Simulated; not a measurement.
System: CrB$_{4}$, space group Immm, 5 atoms in the cell.

```cif
data_structure
_symmetry_space_group_name_H-M 'P 1'
_symmetry_Int_Tables_number 1
_cell_length_a 3.8737
_cell_length_b 3.8737
_cell_length_c 3.8737
_cell_angle_alpha 137.173
_cell_angle_beta 105.134
_cell_angle_gamma 90.316
_cell_volume 36.38
loop_
_atom_site_label
_atom_site_type_symbol
_atom_site_fract_x
_atom_site_fract_y
_atom_site_fract_z
_atom_site_occupancy
Cr1 Cr 0.00000 0.00000 0.00000 1
B1 B 0.85347 0.65764 0.19583 1
B2 B 0.14653 0.34236 0.80417 1
B3 B 0.53819 0.34236 0.19583 1
B4 B 0.46181 0.65764 0.80417 1
```

DFT PBEsol, scalar-relativistic, plane waves, PAW, no spin polarisation, 14×14×14 k mesh, 420 eV cutoff.

What will the band structure look like? The path is Γ–X–F2|Σ0–Γ–Y0|U0–X|Γ–R–W–S–Γ–T–W.

A metal: 2 bands cross the Fermi level along this path. The last band that the electron count would fill rises to 0.33 eV above the Fermi level between Γ and X, leaving holes there, and the next band dips to 0.20 eV below it between Γ and Y0, holding electrons: an overlap of 0.53 eV. At T the nearest levels lie 0.49 eV below and 0.87 eV above the Fermi level.

The run has no spin polarisation, so a magnetic state may lie lower.

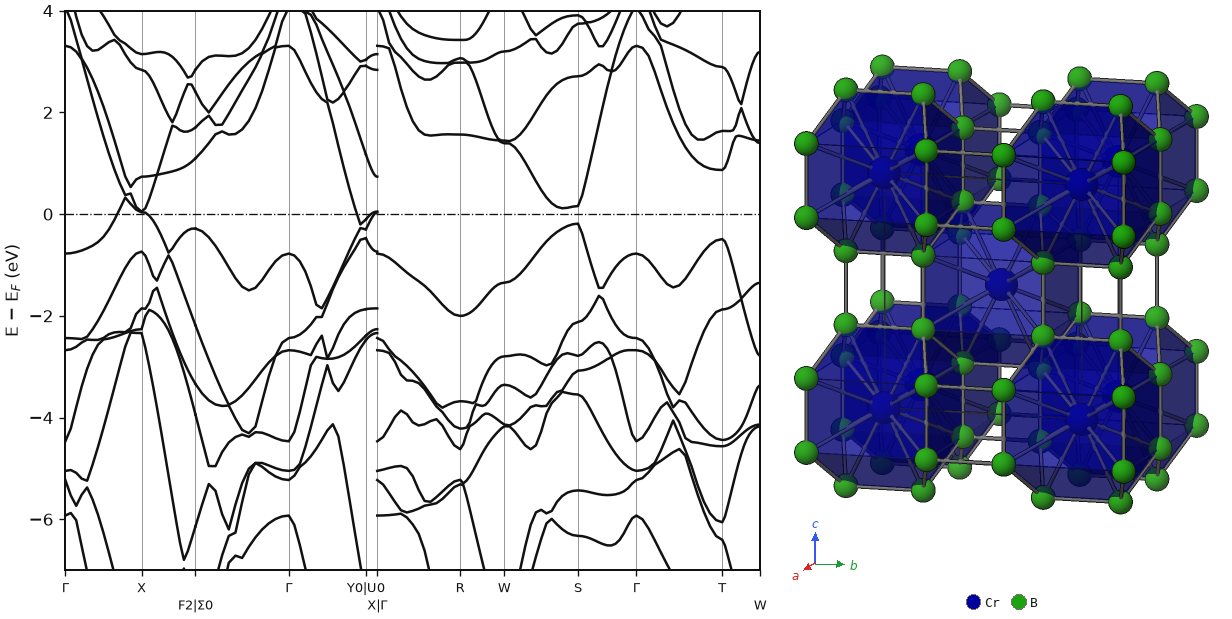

Band structure, beside the structure. Energies are counted from the Fermi level.

Cost: a run of the PBEsol single point behind this (5 atoms in its input) needed 1.8 min on one thread of Arm Neoverse V1, with a peak memory of 0.87 GiB. Command: `dft run input.yaml --threads 1 --pin off --max-ram 2560MiB --backend cpu --events-out ev --progress --plain --runs-dir out`. The host was shared, and the program was a development build.
